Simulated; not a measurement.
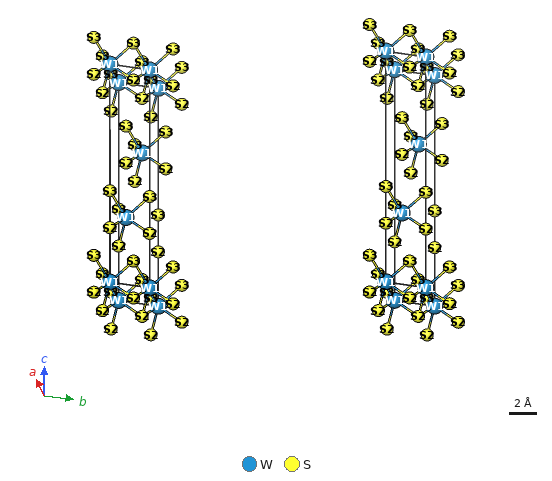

Two geometries of solid WS2 (set up in R3m) (coarse preliminary run), drawn at one scale. One is the start of a relaxation, the other its converged end. The picture is a ball-and-stick view of the conventional cell (3 times the calculation's cell), seen from a free direction. Lengths and directions refer to the drawn axes.

Computed with DFT r2SCAN, scalar-relativistic, plane waves, PAW. (plane-wave cutoff 500 eV; k-point mesh 6 × 6 × 6; occupations gaussian; smearing width 0.1 eV; no spin polarisation; cell and atoms relaxed; force threshold 0.05 eV/Å; at most 80 steps)

> Which geometry has the lower energy?

The right one is the relaxed one. The atom that moves furthest relative to the cell is S3 (0.10 Å along −c). By element the largest moves are S 0.10 Å, W 0.01 Å. Cell: a = b 3.158 → 3.182 Å (+0.8 %), c 18.490 → 19.571 Å (+5.8 %). Volume +7.5 %. Some distances before and after: W1–W1 3.158 → 3.182 Å, W1–S2 2.391 → 2.410 Å, W1–S3 2.415 → 2.411 Å. The space group stays R3m (No. 160). After 3 accepted moves (5 points after the start) the energy has fallen by 32.5 meV per cell of the calculation. The largest force component goes from 0.62 to 0.036 eV/Å. Pressure: 2.58 GPa at the start and −0.13 GPa at the end. The line search rejected the trial step at point 1 of the run, counted from 0. The SCF was repeated once at an unchanged geometry on a basis and grid sized afresh for the cell, which shifted the energy by 1.2 meV per cell of the calculation at most.

Limits of the set-up: without a dispersion correction the spacing of layers or molecules that only dispersion holds together is unreliable.

Time and hardware: a run of the r2SCAN cell relaxation behind this (3 atoms in its input) needed 32 s (wall time) on one thread of Intel Xeon 6975P-C (Granite Rapids), with a peak memory of 0.51 GiB. Command: `dft run input.yaml --threads 1 --pin off --max-ram 2560MiB --backend cpu --events-out ev --progress --plain --runs-dir out`. The host was shared with other jobs. The program was a development build.
